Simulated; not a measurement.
# PrSi2Pd2 (I4/mmm): further runs, part 2 of 2

### 3 Band structure, RPBE, collinear spin, ferromagnetic start

input.yaml reads:

```yaml
crystal:
  lattice:
    - [-2.11, 2.11, 4.9395]
    - [2.11, -2.11, 4.9395]
    - [2.11, 2.11, -4.9395]
  atoms:
    - { symbol: Pr, position: [0.0, 0.0, 0.0], spin: 2.0 }
    - { symbol: Pd, position: [0.25, 0.75, 0.5] }
    - { symbol: Pd, position: [0.75, 0.25, 0.5] }
    - { symbol: Si, position: [0.625, 0.625, 0.0] }
    - { symbol: Si, position: [0.375, 0.375, 0.0] }
hamiltonian:
  xc: rpbe
  pseudopotentials: { kind: paw }
magnetization:
  spin_polarized: true
kpoints:
  mp_grid: { grid: [9, 9, 9] }
  band_path:
    path:
      - [[0.0, 0.0, 0.0], [0.0, 0.0, 0.5], [-0.091236567, 0.091236567, 0.5], [-0.2956182835, 0.2956182835, 0.2956182835], [0.0, 0.0, 0.0], [0.5, 0.5, -0.5], [0.2956182835, 0.7043817165, -0.2956182835], [0.0, 0.5, 0.0], [0.25, 0.25, 0.25], [0.5, 0.5, -0.091236567], [0.5, 0.5, -0.5]]
      - [[0.0, 0.0, 0.5], [0.25, 0.25, 0.25]]
    npoints: 14
scf:
  occupations: { method: fermi_dirac, width: 0.05 }
  n_extra_bands: 12
output:
  forces: true
  stress: true
  eigenvalues: true
  fatbands: true
```

Potentials or basis: built-in PAW.

Run with:

```
dft run input.yaml --threads 2 --pin off --max-ram 5632MiB --backend cpu --events-out ev --progress --plain --runs-dir out
```

Output:

```text
Warning: where an SCF of this run starts from atoms to list the orders of its open shells, Pr (site 0, from 0) starts with 2.02 μB on its 4f shell, in the place of the 2.00 μB that the deck gives it: an open f shell starts with all that it can hold by Hund's first rule. To start from spheres of the given moment, type scf.initial_density.shell_occupations: []
Warning: RAYON_NUM_THREADS=2 ignored (pool sized by the plan → 2); use --threads N
Pr: projections on atomic orbitals take those of the free atom [Kr 4d10] 4f3 5s2 5p6 5d0 6s2, of charge +0.00 (hamiltonian.pseudopotentials.projection_atoms); the dataset's partial waves leave at most 1.4e-3 of an orbital's norm unspanned inside its sphere
scf.n_extra_bands = 12 over 29 filled bands (N_el = 57.0): the run solves 41 bands
Engine: dft, x86_64-unknown-linux-gnu
Pseudopotentials: kind: paw
Pseudopotential: Pr, paw, valence charge 13, recommended cutoff 420 eV (normal), Pr.paw
Pseudopotential: Pd, paw, valence charge 18, recommended cutoff 420 eV (normal), Pd.paw
Pseudopotential: Si, paw, valence charge 4, recommended cutoff 420 eV (normal), Si.paw
Functional definition: RPBE
  parameter kappa = 0.804
  parameter beta = 0.06672455060314922
  exchange = rpbe_x(kappa = kappa, mu = beta*pi^2/3)
  correlation = pbe_c(beta = beta)
Crystal: 5 atoms, lattice volume = 87.965 Å³
Basis set: ecut = 420 eV, 1685 PW (Γ), exchange–correlation on 80×80×80 points (8 copies of the dense FFT grid, shifted against one another)
Bands: 41, of which v1, the nominal top of the filled ones, is band 29 counted from 1 (28 counted from 0)
Symmetry: 16 space group operations
Space group: I4/mmm (ITA 139), of the structure as read, at distance tolerance 4.4e-5 Å
Magnetic group: BNS 139.531 (UNI 1191), of the structure as read, at distance tolerance 4.4e-5 Å
k-points: 75 of 729
Non-local potential: Pr, projectors of the file, l = 0: 3, l = 1: 2, l = 2: 2, l = 3: 3
Non-local potential: Pd, projectors of the file, l = 0: 2, l = 1: 2, l = 2: 2, l = 3: 1
Non-local potential: Si, projectors of the file, l = 0: 2, l = 1: 2, l = 2: 2
[... 42 lines left out ...]
Absolute magnetization: 2.2114 μB (∫|ρ↑−ρ↓|, with the PAW one-centre terms)
Spin contamination: 0.1110 ħ² per cell (⟨S²⟩ above its minimum at these occupations)
Per-site moments (μB) at R_I (Å): [(2.0550013140098695, 1.3321333696641466), (-0.010863444020673182, 1.0084774037863982), (-0.01086344402067332, 1.0084774037863982), (-0.007276062815365094, 1.0084774037863982), (-0.007276062815365085, 1.0084774037863982)]
Free energy (F): -22187.780715 eV
Harris-Foulkes:  -22187.780715 eV  (|F-HF|=1.01e-8)
Internal energy: -22187.733550 eV  (E = F + TS)
E sigma→0 (E₀):  -22187.757133 eV
Entropy (-TS):   -0.047165 eV (-9.433 meV/atom)
Fermi energy:    15.014054 eV
--- Per-component energies (eV) ---
  E_band       = -392.470332
  E_kinetic    = 1458.576398
  E_local      = -5919.016616  (includes V_loc(G=0)·N_el)
  E_nonlocal   = 539.284612
  E_hartree    = 2479.235078
  E_xc         = -677.528583
  E_vxc        = -768.926555  (∫ρ·V_xc dr)
  E_paw        = -14198.592437  (= ΣΔE_a)
  E_vpaw       = -660.859188  (= ΣTr[D̂ρ^β])
  E_aug_tail   = 0.000411  (compensation charges beyond the density's cutoff)
  E_ewald      = -5869.338900
  E_core_change = -0.353513  (= ΣΔE_core)
  E_smearing   = -0.047165  (= −TS)
  E_closure    = 0.000000  (closes the sum)
  Σ components = -22187.780715   (vs F -22187.780715, Δ=0.00e0)
--- Forces (eV/Å), atoms counted from 1 ---
  atom   1  Pr     0.00000000    -0.00000000     0.00000000
  atom   2  Pd    -0.00000000    -0.00000000    -0.00000000
  atom   3  Pd     0.00000000     0.00000000     0.00000000
  atom   4  Si    -0.00000000     0.00000000    -0.98807266
  atom   5  Si     0.00000000    -0.00000000     0.98807266
  max |Σ_I F_I| component: 4.16e-17 eV/Å
--- Stress (GPa, compression-positive) ---
        6.977104      -0.000000       0.000000
       -0.000000       6.977104      -0.000000
        0.000000      -0.000000       4.835149
  P = ⅓ Tr σ = 6.2631 GPa (62.631 kbar)
--- Band table (eV; the first three rows and the last of 150) ---
  k-point 0 ↑: bands = ["-70.0656", "-70.0536", "-35.8445", "-35.8445", "-35.7997", "-35.7821", "-35.7604", "-35.7604", "-20.7238", "-2.8167", "-2.6875", "-2.6875", "4.6635", "7.3331", "8.9665", "10.1219", "10.1939", "10.1939", "11.7090", "11.7090", "12.0245", "12.4343", "12.4893", "12.8597", "13.5058", "13.6736", "13.6736", "14.5990", "14.6364", "14.6364", "15.0052", "15.5330", "15.5330", "15.7423", "15.8024", "17.2812", "17.2812", "17.9370", "19.1726", "19.4611", "19.9050"]
  k-point 1 ↑: bands = ["-70.0649", "-70.0543", "-35.8457", "-35.8338", "-35.7986", "-35.7831", "-35.7715", "-35.7595", "-20.7213", "-2.8120", "-2.7230", "-2.7090", "4.8841", "7.3951", "9.1510", "9.9228", "10.3199", "10.3474", "11.3011", "11.6145", "11.9460", "12.3287", "12.5654", "12.6634", "12.7676", "13.9150", "14.1756", "14.3980", "14.6624", "14.7891", "15.0357", "15.4687", "15.5296", "15.7486", "15.8291", "16.0892", "17.7127", "18.5676", "19.4481", "19.6466", "20.0506"]
  k-point 2 ↑: bands = ["-70.0631", "-70.0561", "-35.8488", "-35.8066", "-35.7996", "-35.7959", "-35.7857", "-35.7571", "-20.7150", "-2.8007", "-2.7979", "-2.7632", "5.4043", "7.5479", "9.2664", "9.9665", "10.6567", "10.6691", "10.8633", "10.8778", "11.7896", "11.9883", "12.0534", "12.4436", "12.7371", "14.1989", "14.2507", "14.3396", "14.7791", "14.8438", "15.0647", "15.0901", "15.5161", "15.6078", "15.7349", "15.8786", "18.7399", "18.8370", "18.8425", "19.6870", "20.7304"]
  k-point 74 ↓: bands = ["-70.0748", "-70.0635", "-35.8504", "-35.8503", "-35.8123", "-35.7956", "-35.7714", "-35.7713", "-19.7745", "-2.1624", "-2.0091", "-1.9691", "5.7746", "6.2702", "9.3566", "10.0540", "10.0717", "10.2313", "11.0337", "11.2908", "11.3855", "11.6183", "12.3965", "13.1470", "13.6002", "14.4257", "15.7920", "16.0228", "16.4282", "16.4559", "16.5002", "16.6649", "16.7401", "16.9075", "16.9566", "18.0139", "18.2062", "18.5951", "18.7221", "19.1098", "19.5729"]
```

bands.tsv:

```text
[... 178 lines left out ...]
```

Wall time 79 s (2 threads of Intel Xeon Platinum 8259CL at 2.50GHz (Skylake/Cascade Lake), shared host); peak memory 0.82 GiB.

What came out:

```
Free energy            : -22187.7807 eV
Pressure               : 6.3 GPa
Band gap on the k mesh : none (metal or under the smearing width)
Net moment             : 2.12 μB per cell
Absolute moment        : 2.21 μB per cell
Site moments           : Pr +2.06; Pd -0.01; Si -0.01 μB
```

Stress tensor (GPa, compression positive):
```
6.98 0.00 0.00
0.00 6.98 0.00
0.00 0.00 4.84
```

Levels at the corners of the path, in eV from the Fermi level:
Spin up:
| point | band 26 | band 27 | band 28 | band 29 | band 30 | band 31 | band 32 | band 33 | band 34 | band 35 |
| --- | --- | --- | --- | --- | --- | --- | --- | --- | --- | --- |
| Γ | -1.34 | -1.34 | -0.42 | -0.38 | -0.38 | -0.01 | 0.52 | 0.52 | 0.73 | 0.79 |
| X | -1.29 | -1.17 | -0.73 | -0.66 | -0.20 | -0.16 | 0.05 | 0.45 | 0.47 | 0.63 |
| Y | -1.22 | -0.92 | -0.72 | -0.35 | -0.20 | -0.13 | 0.10 | 0.46 | 0.47 | 0.64 |
| S | -0.67 | -0.39 | -0.33 | -0.10 | 0.42 | 0.57 | 0.59 | 0.59 | 0.74 | 0.91 |
| Γ | -1.34 | -1.34 | -0.42 | -0.38 | -0.38 | -0.01 | 0.52 | 0.52 | 0.73 | 0.79 |
| Z | -0.96 | -0.20 | -0.20 | -0.15 | 0.59 | 0.65 | 0.70 | 0.81 | 0.81 | 0.84 |
| S1 | -0.67 | -0.39 | -0.33 | -0.10 | 0.42 | 0.57 | 0.59 | 0.59 | 0.74 | 0.91 |
| N | -1.77 | -0.42 | -0.25 | -0.13 | 0.07 | 0.42 | 0.55 | 0.62 | 0.74 | 1.66 |
| P | -1.25 | -1.25 | -0.68 | -0.68 | -0.18 | -0.18 | 0.05 | 0.46 | 0.46 | 0.69 |
| Y1 | -1.22 | -0.92 | -0.72 | -0.35 | -0.20 | -0.13 | 0.10 | 0.46 | 0.47 | 0.64 |
| Z | -0.96 | -0.20 | -0.20 | -0.15 | 0.59 | 0.65 | 0.70 | 0.81 | 0.81 | 0.84 |
| X | -1.29 | -1.17 | -0.73 | -0.66 | -0.20 | -0.16 | 0.05 | 0.45 | 0.47 | 0.63 |
| P | -1.25 | -1.25 | -0.68 | -0.68 | -0.18 | -0.18 | 0.05 | 0.46 | 0.46 | 0.69 |
Spin down:
| point | band 24 | band 25 | band 26 | band 27 | band 28 | band 29 | band 30 | band 31 | band 32 | band 33 |
| --- | --- | --- | --- | --- | --- | --- | --- | --- | --- | --- |
| Γ | -2.14 | -1.51 | -1.26 | -1.26 | -0.25 | 0.98 | 0.98 | 1.44 | 1.54 | 1.57 |
| X | -2.91 | -2.88 | -1.16 | -1.07 | -0.71 | -0.64 | 1.33 | 1.35 | 1.36 | 1.54 |
| Y | -2.91 | -2.90 | -1.11 | -0.76 | -0.70 | -0.31 | 1.35 | 1.36 | 1.36 | 1.56 |
| S | -3.22 | -3.21 | -0.24 | -0.09 | 0.31 | 1.30 | 1.33 | 1.46 | 1.49 | 1.95 |
| Γ | -2.14 | -1.51 | -1.26 | -1.26 | -0.25 | 0.98 | 0.98 | 1.44 | 1.54 | 1.57 |
| Z | -1.51 | -0.87 | -0.87 | 0.71 | 0.81 | 1.42 | 1.48 | 1.50 | 1.67 | 1.67 |
| S1 | -3.22 | -3.21 | -0.24 | -0.09 | 0.31 | 1.30 | 1.33 | 1.46 | 1.49 | 1.95 |
| N | -3.44 | -2.69 | -1.70 | -0.28 | 1.05 | 1.28 | 1.32 | 1.48 | 1.61 | 1.82 |
| P | -2.89 | -2.43 | -1.13 | -1.13 | -0.66 | -0.66 | 1.36 | 1.36 | 1.36 | 1.50 |
| Y1 | -2.91 | -2.90 | -1.11 | -0.76 | -0.70 | -0.31 | 1.35 | 1.36 | 1.36 | 1.56 |
| Z | -1.51 | -0.87 | -0.87 | 0.71 | 0.81 | 1.42 | 1.48 | 1.50 | 1.67 | 1.67 |
| X | -2.91 | -2.88 | -1.16 | -1.07 | -0.71 | -0.64 | 1.33 | 1.35 | 1.36 | 1.54 |
| P | -2.89 | -2.43 | -1.13 | -1.13 | -0.66 | -0.66 | 1.36 | 1.36 | 1.36 | 1.50 |

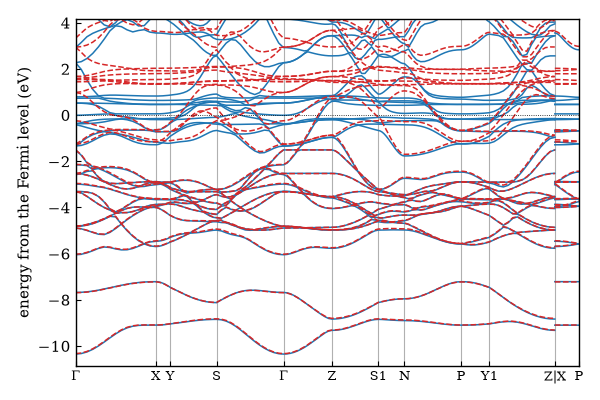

Bands along the path; spin up solid blue, spin down dashed red. Deeper bands lie below the picture.

Caveat: the magnetic or orbital state may not be the lowest; spin-orbit coupling is left out, which moves the levels of the heavy elements; the cell's inner coordinates are idealised or old, which leaves forces on the atoms; without U or exact exchange the open f shell lies at the Fermi level, which spoils levels, moments and volumes; the PAW data sets come from PBE, with cores solved anew for the run's functional, which leaves a small shift of forces and pressure.
